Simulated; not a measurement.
**A series of single points on RbCaH₃**

System: RbCaH₃ (P4/mmm, 5 atoms in the cell).
Method: DFT r2SCAN, scalar-relativistic, plane waves, PAW, no spin polarisation.

The 9 runs differ only in the geometry, by a strain of the cell at fixed fractional positions. Against run 5, the strain is εxx = η and εyy = η. The structure derives from an entry of the Crystallography Open Database.

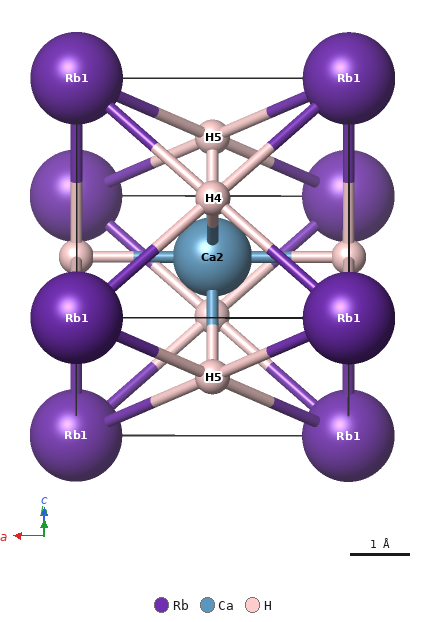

Figure 1. The structure of run 5 (ball-and-stick view of the cell of the calculation, seen at an oblique angle; atoms are numbered from 1 in the order of the input). An atom can appear more than once, as a periodic image.

### Input of run 5
```yaml
crystal:
  lattice:
    - [4.660675, 0.0, 0.0]
    - [0.0, 4.660675, 0.0]
    - [0.0, 0.0, 4.547]
  atoms:
    - { symbol: Rb, position: [0.0, 0.0, 0.0] }
    - { symbol: Ca, position: [0.5, 0.5, 0.5] }
    - { symbol: H, position: [0.0, 0.5, 0.5] }
    - { symbol: H, position: [0.5, 0.0, 0.5] }
    - { symbol: H, position: [0.5, 0.5, 0.0] }
basis:
  ecutwfc: 500
kpoints:
  mp_grid: { grid: [6, 6, 6] }
hamiltonian:
  xc: r2scan
scf:
  occupations: { method: gaussian, width: 0.05 }
output:
  forces: true
  stress: true
  eigenvalues: true
```

Command:
```bash
dft run input.yaml --threads 1 --pin off --max-ram 2560MiB --backend cpu --events-out ev --progress --plain --runs-dir out
```

Lattice vectors (Å) and fractional positions of run 5:
```
   4.660675    0.000000    0.000000
   0.000000    4.660675    0.000000
   0.000000    0.000000    4.547000
Rb  0.000000  0.000000  0.000000
Ca  0.500000  0.500000  0.500000
H   0.000000  0.500000  0.500000
H   0.500000  0.000000  0.500000
H   0.500000  0.500000  0.000000
```

Run 3 differs from it as follows:
```diff
-    - [4.660675, 0.0, 0.0]
-    - [0.0, 4.660675, 0.0]
+    - [4.31965, 0.0, 0.0]
+    - [0.0, 4.31965, 0.0]
```

### Results, with one run withheld

```tsv
run	strain parameter η (%)	free energy per atom, from the lowest run given (meV)	pressure (GPa)	gap on the mesh (eV)
1	−12.1951	83.81	7.49	3.37
2	−9.7561	39.97	4.73	3.52
3	−7.3171	?	?	?
4	−4.8780	0.00	0.83	3.73
5	0.0000	5.49	−1.57	3.79
6	2.4390	20.17	−2.39	3.73
7	4.8780	40.82	−3.01	3.64
8	6.0976	53.00	−3.26	3.60
9	7.3171	66.24	−3.48	3.56
```

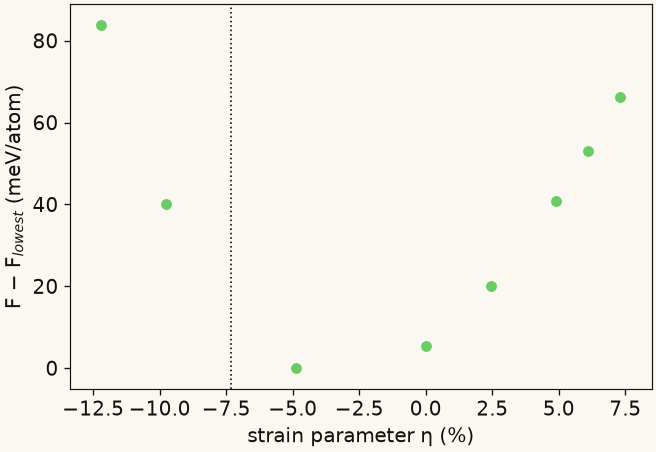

Figure 2. Free energy per atom of the runs given; the dotted line marks run 3.

Estimate the energy of run 3 from the others.

A cubic polynomial in the coordinate, fitted to the 8 runs given, misses them by at most 0.68 meV per atom. With x = η + 0.7622, it reads F = 1.856 + 3.775 x + 0.69582 x² − 0.02262 x³ (meV per atom). At run 3 it gives 13.38 meV per atom, and the run itself gives 13.07. The fit has its minimum at η = −3.1879 %. The gap on the mesh lies between 3.37 eV (run 1) and 3.79 eV (run 5); run 3 has 3.64 eV. These are gaps of this functional on this mesh, which can miss the band edges; they aren't the measured gap.

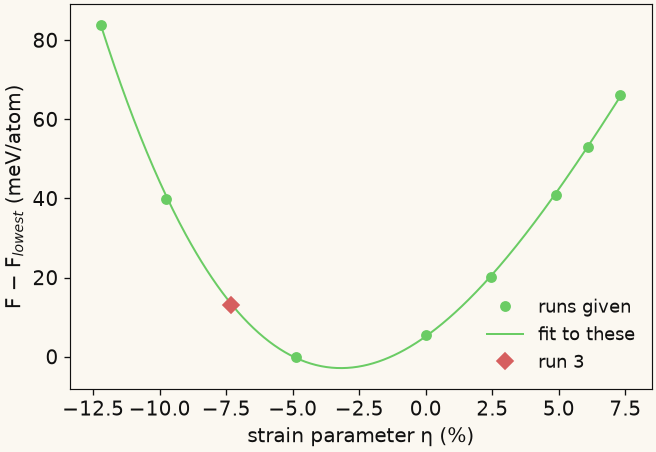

Figure 3. The fit and the withheld run.

### Output, shortened to warnings, some set-up lines, iterations and results (run 3)
```
Basis set: ecut = 500 eV, 2169 PW (Γ), exchange–correlation on 128×128×144 points (64 copies of the dense FFT grid, shifted against one another)
Symmetry: 16 space group operations
k-points: 40 of 216
Initial density: superposition of atomic densities (neutral atoms: chi_scale 0, normalization atom), corrected by the library's trained network
[...]
SCF iter   1: F=—  HF=-5149.884696 eV  |F-HF|=—  |Δ(HF+E_count)|=         —  Δρ=4.44e-3  dr2=1.14e-2  dr2_τ=8.51e-3  ethr=1.77e-3  ⟨swp⟩=7.7  Hψ=4266  notcnv=0
SCF iter   2: F=—  HF=-5149.913822 eV  |F-HF|=—  |Δ(HF+E_count)|=   2.91e-2  Δρ=2.34e-3  dr2=3.32e-3  dr2_τ=1.83e-4  ethr=5.17e-5  ⟨swp⟩=2.8  Hψ=1633  notcnv=0  defer=40
SCF iter   3: F=—  HF=-5149.913973 eV  |F-HF|=—  |Δ(HF+E_count)|=   1.51e-4  Δρ=3.72e-4  dr2=6.12e-5  dr2_τ=2.31e-5  ethr=1.51e-5  ⟨swp⟩=2.5  Hψ=1117  notcnv=0
SCF iter   4: F=—  HF=-5149.914036 eV  |F-HF|=—  |Δ(HF+E_count)|=   6.32e-5  Δρ=1.25e-4  dr2=6.58e-6  dr2_τ=6.28e-7  ethr=2.78e-7  ⟨swp⟩=3.0  Hψ=1039  notcnv=0
SCF iter   5: F=—  HF=-5149.914043 eV  |F-HF|=—  |Δ(HF+E_count)|=   6.71e-6  Δρ=1.82e-5  dr2=2.60e-7  dr2_τ=1.74e-8  ethr=2.99e-8  ⟨swp⟩=2.0  Hψ=840  notcnv=0
SCF iter   6: F=-5149.914043 eV  HF=-5149.914043 eV  |F-HF|=1.02e-9  |Δ(HF+E_count)|=   2.07e-9  Δρ=2.41e-6  dr2=4.11e-9  dr2_τ=4.86e-10  ethr=4.55e-10  ⟨swp⟩=6.2  Hψ=3012  …
SCF 1 converged in 6 iterations: F = -5149.914043 eV  dr2 = 4.11e-9
SCF converged after 6 iterations
Free energy (F): -5149.914043 eV
Harris-Foulkes:  -5149.914043 eV  (|F-HF|=1.02e-9)
Internal energy: -5149.914043 eV  (E = F + TS)
E sigma→0 (E₀):  -5149.914043 eV
Fermi energy:    4.328526 eV
--- Per-component energies (eV) ---
  E_band       = -258.617853
  E_kinetic    = 514.211213
  E_local      = -1360.483931  (includes V_loc(G=0)·N_el)
  E_nonlocal   = 239.608962
  E_hartree    = 405.977620
  E_xc         = -290.314251
  E_vxc        = -384.317302  (∫ρ·V_xc dr)
  E_paw        = -3500.144710  (= ΣΔE_a)
  E_vpaw       = -100.767995  (= ΣTr[D̂ρ^β])
  E_aug_tail   = -0.001284  (compensation charges beyond the density's cutoff)
  E_vtau       = 21.177814  (kinetic-family band-sum trace: ∫τ·v_τ [+ j·A + Jᵃ·Aᵃ] dr)
  E_ewald      = -1158.400069
  E_core_change = -0.367593  (= ΣΔE_core)
  E_smearing   = -0.000000  (= −TS)
  E_closure    = 0.000000  (closes the sum)
  Σ components = -5149.914043   (vs F -5149.914043, Δ=0.00e0)
--- Forces (eV/Å), atoms counted from 1 ---
  atom   1  Rb    -0.00000000     0.00000000     0.00000000
  atom   2  Ca     0.00000000    -0.00000000    -0.00000000
  atom   3  H      0.00000000    -0.00000000     0.00000000
  atom   4  H      0.00000000    -0.00000000    -0.00000000
  atom   5  H     -0.00000000    -0.00000000    -0.00000000
  max |Σ_I F_I| component: 4.72e-29 eV/Å
--- Stress (GPa, compression-positive) ---
        3.500255      -0.000000      -0.000000
       -0.000000       3.500255      -0.000000
       -0.000000      -0.000000       0.633258
  P = ⅓ Tr σ = 2.5446 GPa (25.446 kbar)
```

Time and hardware: 9 timed runs behind this (r2SCAN single point; inputs of 5 atoms) took 7.3 to 12 s of wall time each (median 10 s), on one thread of Arm Neoverse V1. The hosts were shared, so the times are rough. The program was a development build.
